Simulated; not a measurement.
**Geometry relaxation of Ta₁₅AsO₃₂ (part 2 of 3)**

Continued. System: Ta₁₅AsO₃₂ (defect cell, 48 atoms in the cell). Method: DFT PBE, scalar-relativistic, plane waves, PAW, spin-polarised; cutoff 420 eV, 2×2×2 k-mesh, Gaussian smearing of 0.05 eV, collinear spins. The structure derives from a Materials Project entry.

The program's output, continued:
```
SCF iter   1: F=—  HF=-172038.736505 eV  |F-HF|=—  |Δ(HF+E_count)|=         —  Δρ=8.35e-4 (↑8.35e-4 ↓7.89e-4)  dr2=4.17e-2  dr2_m=2.84e-4  M=0.000 μB ∫|m|=0.006 μB  β_m=0.65  ethr=1.19e-4  ⟨swp⟩=2.0  Hψ=6244  notcnv=0  defer=661
preconditioner: auto → Kerker (q_TF=auto, 2.368 Å⁻¹)  [metal: Δε(μ)=0.045 eV  Ē_g=11.445 eV  σ=0.050 eV  W_gap=0.48  n_scr=132 (ndim 8)  ℏωp=25.5 eV  f_vac=0.048  D(μ)=7.05/eV (n_scr^D=32)]
spin=Collinear: Kerker preconditioning applied to the charge; magnetization (m = ρ↑ − ρ↓) channel mixes plain (no charge-response kernel on spin).
SCF iter   2: F=—  HF=-172038.734927 eV  |F-HF|=—  |Δ(HF+E_count)|=   1.58e-3  Δρ=3.47e-4 (↑3.47e-4 ↓3.38e-4)  dr2=3.90e-3  dr2_m=4.90e-5  M=0.000 μB ∫|m|=0.003 μB  β_m=0.43  ethr=1.04e-5  ⟨swp⟩=1.9  Hψ=4658  notcnv=0  defer=657
SCF iter   3: F=—  HF=-172038.734478 eV  |F-HF|=—  |Δ(HF+E_count)|=   4.50e-4  Δρ=1.90e-4 (↑1.90e-4 ↓1.78e-4)  dr2=7.87e-4  dr2_m=2.73e-5  M=0.000 μB ∫|m|=0.002 μB  β_m=0.60  ethr=9.69e-7  ⟨swp⟩=2.0  Hψ=5625  notcnv=0  defer=657
SCF iter   4: F=—  HF=-172038.734415 eV  |F-HF|=—  |Δ(HF+E_count)|=   6.27e-5  Δρ=6.23e-5 (↑6.23e-5 ↓6.05e-5)  dr2=2.33e-4  dr2_m=1.73e-6  M=0.000 μB ∫|m|=0.001 μB  β_m=0.59  ethr=1.96e-7  ⟨swp⟩=2.0  Hψ=5945  notcnv=0  defer=657
SCF iter   5: F=—  HF=-172038.734395 eV  |F-HF|=—  |Δ(HF+E_count)|=   2.01e-5  Δρ=2.10e-5 (↑2.09e-5 ↓2.10e-5)  dr2=5.92e-5  dr2_m=2.06e-8  M=0.000 μB ∫|m|=0.000 μB  β_m=0.76  ethr=5.79e-8  ⟨swp⟩=2.0  Hψ=5540  notcnv=0  defer=657
SCF iter   6: F=—  HF=-172038.734390 eV  |F-HF|=—  |Δ(HF+E_count)|=   5.10e-6  Δρ=1.24e-5 (↑1.24e-5 ↓1.24e-5)  dr2=1.54e-5  dr2_m=1.29e-8  M=0.000 μB ∫|m|=0.000 μB  β_m=0.74  ethr=1.47e-8  ⟨swp⟩=1.7  Hψ=4898  notcnv=0  defer=657
SCF iter   7: F=—  HF=-172038.734389 eV  |F-HF|=—  |Δ(HF+E_count)|=   1.13e-6  Δρ=5.36e-6 (↑5.34e-6 ↓5.36e-6)  dr2=2.59e-6  dr2_m=2.25e-9  M=-0.000 μB ∫|m|=0.000 μB  β_m=0.83  ethr=3.83e-9  ⟨swp⟩=2.5  Hψ=5827  notcnv=0  defer=657
SCF iter   8: F=—  HF=-172038.734389 eV  |F-HF|=—  |Δ(HF+E_count)|=   4.37e-8  Δρ=2.92e-6 (↑2.92e-6 ↓2.92e-6)  dr2=3.22e-7  dr2_m=4.28e-10  M=-0.000 μB ∫|m|=0.000 μB  β_m=0.82  ethr=6.43e-10  ⟨swp⟩=2.1  Hψ=5456  notcnv=0  defer=657
SCF iter   9: F=-172038.734389 eV  HF=-172038.734389 eV  |F-HF|=3.35e-8  |Δ(HF+E_count)|=   3.00e-8  Δρ=1.60e-6 (↑1.59e-6 ↓1.60e-6)  dr2=7.56e-8  dr2_m=1.61e-10  M=-0.000 μB ∫|m|=0.000 μB  ethr=2.49e-11  ⟨swp⟩=2.0  Hψ=13110  notcnv=0
the starting moments were not kept: the SCF closed with an absolute magnetisation of 6.9e-6 μB, where they sum to 3.5 μB in size (7 sites). That is at most 0.1 of that sum. Measured as dr2_m measures the in/out step, that magnetisation stands 4.5e-12 eV from none, at or under the dr2_threshold of 1.0e-7 eV: it is no larger than a step whose dr2_m would equal this threshold.
SCF 14 converged in 9 iterations: F = -172038.734389 eV  dr2 = 7.56e-8
relax step  14: F+E_penalty+E_count = -172038.73438878 eV  Δ(F+E_penalty+E_count) = -1.009e-3 eV  max|allowed force component| = 2.772e-2 eV/Å  Δτ_max = 0.0063 Å  (9 SCF iters, accepted)
```

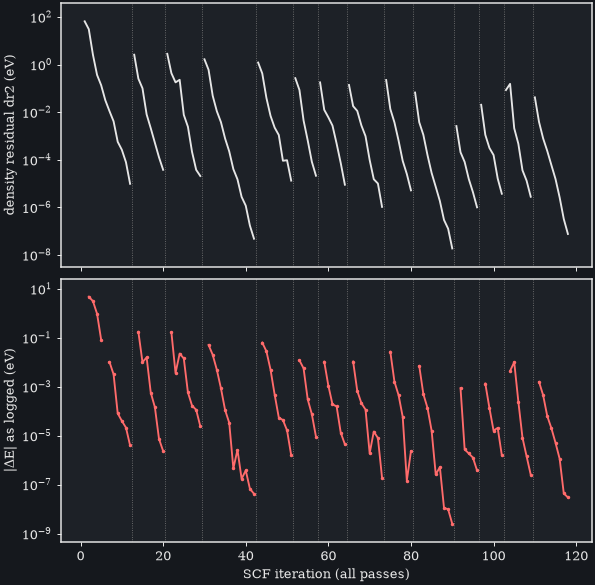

*Convergence of the self-consistent field: density residual dr2 and size of the energy change against the SCF iteration. The dotted lines part the SCF passes of the relaxation: geometry steps, rejected trials and re-solves on a re-selected basis.*

The 14 passes take 6 to 13 iterations each, 118 in all.

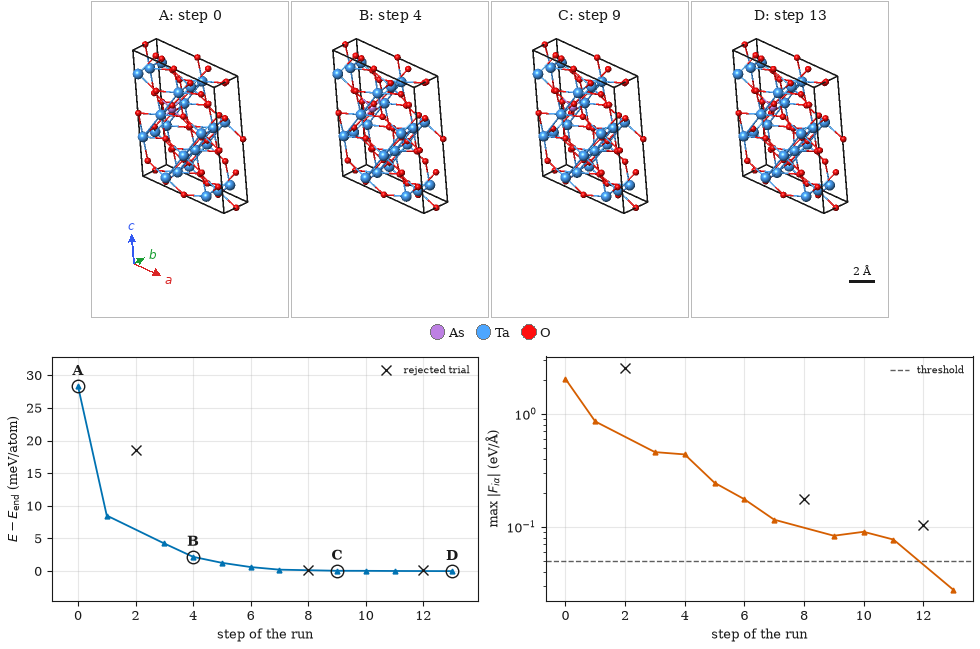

*Frames of the relaxation (ball-and-stick view of the cell of the calculation (origin shifted), seen slightly off an axis) above the curves, on which the letters mark them (the first geometry is step 0 here and step 1 in the log).*

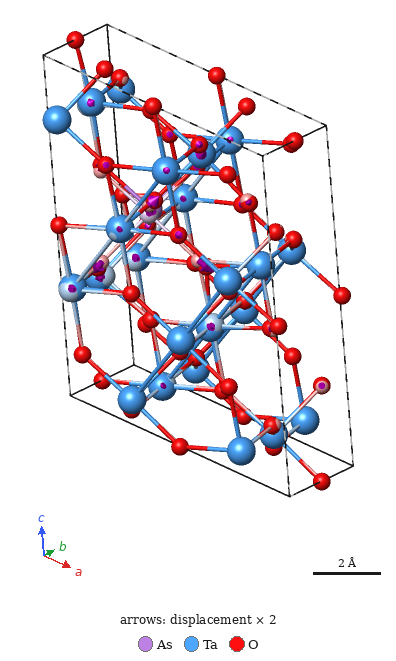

*Start (faint) and end (solid) with the displacements as pink arrows, magnified 2 times (ball-and-stick view of the cell of the calculation (origin shifted), seen slightly off an axis).*

After 13 geometry steps the energy has fallen by 28.3 meV per atom. The largest force component goes from 2 to 0.028 eV/Å. The line search rejected the trial steps at points 2, 8, 12 (counted from 0) and went back. O25 moves most: 0.30 Å. Largest moves by element: O 0.30 Å, As 0.23 Å, Ta 0.19 Å. The lattice vectors keep their values. Among the contacts that change: As1–O25 2.051 → 2.411 Å, As1–O34 2.048 → 2.398 Å, As1–O44 2.075 → 1.878 Å, Ta11–Ta14 2.876 → 2.687 Å. Among the angles that change: Ta9–O25–Ta10 85.8° → 99.9°, O44–As1–O48 88.1° → 101.3°, Ta2–O34–Ta13 135.3° → 145.2°. (Atoms are counted from 1 in the order of the input.)

```
SCF converged after 9 iterations
Magnetization: -0.0000 μB (201.0000 up, 201.0000 down)
Absolute magnetization: 0.0000 μB (∫|ρ↑−ρ↓|, with the PAW one-centre terms)
Spin contamination: 0.0000 ħ² per cell (⟨S²⟩ above its minimum at these occupations)
Per-site moments (μB) at R_I (Å): [(1.608496345867776e-8, 0.7746000695531942), (3.773551221167916e-8, 0.8332152470992551), (-1.9688041138923737e-8, 0.8339931271082254), (3.0085896348266955e-8, 0.8339434867798792), (-3.89991694626102e-8, 0.8252189449860949), (5.573715960281673e-8, 0.8333888864403582), (4.0473097060105303e-11, 0.8344424376535474), (-5.0410711510463934e-8, 0.8317784542945472), (-6.952334424895816e-8, 0.8020600086752164), (-6.891244980042069e-8, 0.8185168927694966), (8.422673504346727e-9, 0.8410044545368833), (-3.567812035804694e-8, 0.784484816994605), (7.134752416187969e-8, 0.7938270938062446), (4.007283055398138e-8, 0.8362034221144882), (-8.931358087408237e-9, 0.8224348024450746), (-5.509790187176546e-8, 0.8382039228858235), (-9.058999973915691e-8, 0.8255694528356738), (-6.730629744681799e-9, 0.8440276016031075), (9.650690700870871e-9, 0.8339931271082254), (1.6981381891722667e-9, 0.8339434867798792), (1.0969493350645115e-8, 0.8366215320634873), (-1.6286931673975719e-9, 0.8452148227471712), (2.2087546757056348e-9, 0.834646966092799), (1.532183431013679e-8, 0.8341873868799582), (-8.986073195628726e-9, 0.8020600086752164), (1.894712530966618e-9, 0.8339515955270159), (-8.231702527045257e-9, 0.8429706880021719), (8.325661067264991e-9, 0.8350782974769694), (3.912131528088588e-8, 0.8322513938099861), (-8.329997912423171e-9, 0.8333888864403582), (1.3147979884457802e-8, 0.8344424376535474), (8.01893069056214e-9, 0.8317784542945472), (1.5227286255867755e-8, 0.784484816994605), (-1.896777538194949e-8, 0.7938270938062446), (1.4713008774130524e-8, 0.8423989815828372), (-1.3246040483686636e-8, 0.8332152470992551), (8.765205994654802e-9, 0.8252189449860949), (-4.535582481083168e-9, 0.8339020114951001), (-4.1499578330506306e-9, 0.8421563016603022), (1.3269057165355816e-8, 0.8402297993323682), (6.417735034080091e-9, 0.8337926339437217), (-9.295762456453849e-9, 0.8412829804206944), (9.053833445500492e-9, 0.8410044545368833), (7.679197742680124e-8, 0.7746000695531942), (-1.7276750508339415e-8, 0.8433655326874103), (2.2502071249860847e-8, 0.8425999985929216), (3.3372101385841332e-9, 0.8224348024450746), (4.964856783734008e-8, 0.7919443295556761)]
Free energy (F): -172038.734389 eV
Harris-Foulkes:  -172038.734389 eV  (|F-HF|=3.35e-8)
Internal energy: -172038.725048 eV  (E = F + TS)
E sigma→0 (E₀):  -172038.729718 eV
Entropy (-TS):   -0.009341 eV (-0.195 meV/atom)
Fermi energy:    13.136692 eV
--- Per-component energies (eV) ---
  E_band       = -2924.365231
  E_kinetic    = 11186.481467
  E_local      = -24193.244315  (includes V_loc(G=0)·N_el)
  E_nonlocal   = 1077.784351
  E_hartree    = 8875.393796
  E_xc         = -5706.534146
  E_vxc        = -6138.255498  (∫ρ·V_xc dr)
  E_paw        = -132846.369569  (= ΣΔE_a)
  E_vpaw       = -2608.002851  (= ΣTr[D̂ρ^β])
  E_aug_tail   = 0.082339  (compensation charges beyond the density's cutoff)
  E_ewald      = -30432.318972
  E_smearing   = -0.009341  (= −TS)
  E_closure    = 0.000000  (closes the sum)
  Σ components = -172038.734389   (vs F -172038.734389, Δ=0.00e0)
--- Forces (eV/Å), atoms counted from 1 ---
  atom   1  As     0.00139646    -0.01167892     0.00081795
  atom   2  Ta     0.00767618     0.00308710     0.02097302
  atom   3  Ta    -0.00837011    -0.00006017     0.00835845
  atom   4  Ta     0.00435376    -0.00557800    -0.00153089
  atom   5  Ta     0.00977599    -0.00951535    -0.00973305
  atom   6  Ta    -0.00288738     0.00386833    -0.00032556
  atom   7  Ta    -0.00509479    -0.00184962    -0.00650388
  atom   8  Ta    -0.00952308    -0.00747646     0.00961803
  atom   9  Ta    -0.01268351     0.01390831    -0.00301321
  atom  10  Ta    -0.00430863    -0.00359998     0.02771583
  atom  11  Ta     0.00358134     0.01169033    -0.00116476
  atom  12  Ta     0.00357589     0.00174493     0.00327679
  atom  13  Ta    -0.00445891    -0.00627094    -0.00476902
  atom  14  Ta    -0.00948902     0.00244696     0.00101943
  atom  15  Ta     0.01041502     0.00580241    -0.00647742
  atom  16  Ta    -0.00943757     0.00169742     0.00379637
  atom  17  O      0.00118990     0.00352590     0.00654858
  atom  18  O     -0.00650944     0.00730336    -0.00537565
  atom  19  O      0.00277944    -0.00052221    -0.00077174
  atom  20  O     -0.00383284     0.00128355    -0.00165689
  atom  21  O     -0.00110587     0.00170524    -0.00863332
  atom  22  O      0.00119508     0.00210280     0.00361141
  atom  23  O      0.00552971    -0.00126866     0.00396329
  atom  24  O      0.00332332     0.00012352    -0.00363075
  atom  25  O      0.01085650    -0.00736443    -0.00244543
  atom  26  O      0.00272328    -0.00745604    -0.01950214
  atom  27  O      0.00236460    -0.00363720     0.00125180
  atom  28  O     -0.00079532    -0.00360500     0.00498571
  atom  29  O     -0.00207792     0.00221471     0.00116689
  atom  30  O      0.00100856    -0.00329352     0.00267428
  atom  31  O     -0.00103829     0.00214452     0.00104821
  atom  32  O      0.00317232     0.00061542    -0.00533148
  atom  33  O     -0.00595955    -0.00175086    -0.00270941
  atom  34  O      0.00721706     0.00726262    -0.00823406
  atom  35  O     -0.00000891    -0.00107965    -0.00177225
  atom  36  O     -0.00368755    -0.00351878    -0.00159314
  atom  37  O      0.00211519     0.00257075     0.00487278
  atom  38  O      0.00324572     0.00124137    -0.00714694
  atom  39  O     -0.00983241    -0.01033752    -0.00139767
  atom  40  O     -0.00185836    -0.00457884     0.00827262
  atom  41  O      0.00072162    -0.00148088    -0.00011014
  atom  42  O      0.01028214     0.00624279     0.00070926
  atom  43  O      0.00741524     0.00680467    -0.00727482
  atom  44  O     -0.00481046    -0.00291239    -0.00773990
  atom  45  O     -0.00212760     0.00153885     0.00054666
  atom  46  O      0.00671914     0.00718930    -0.00436482
  atom  47  O     -0.00703644    -0.00536350     0.00968149
  atom  48  O      0.00427884     0.00606058    -0.00173259
  max |Σ_I F_I| component: 3.21e-5 eV/Å
```

Cost: the run behind this (48 atoms in its input) needed 10 min of wall time on 4 threads of Arm Neoverse V2, with a peak memory of 3.7 GiB. Launch command: `dft run input.yaml --threads 4 --pin off --max-ram 10240MiB --backend cpu --events-out ev --progress --plain --runs-dir out`. The host was shared with other jobs. The program was a development build.
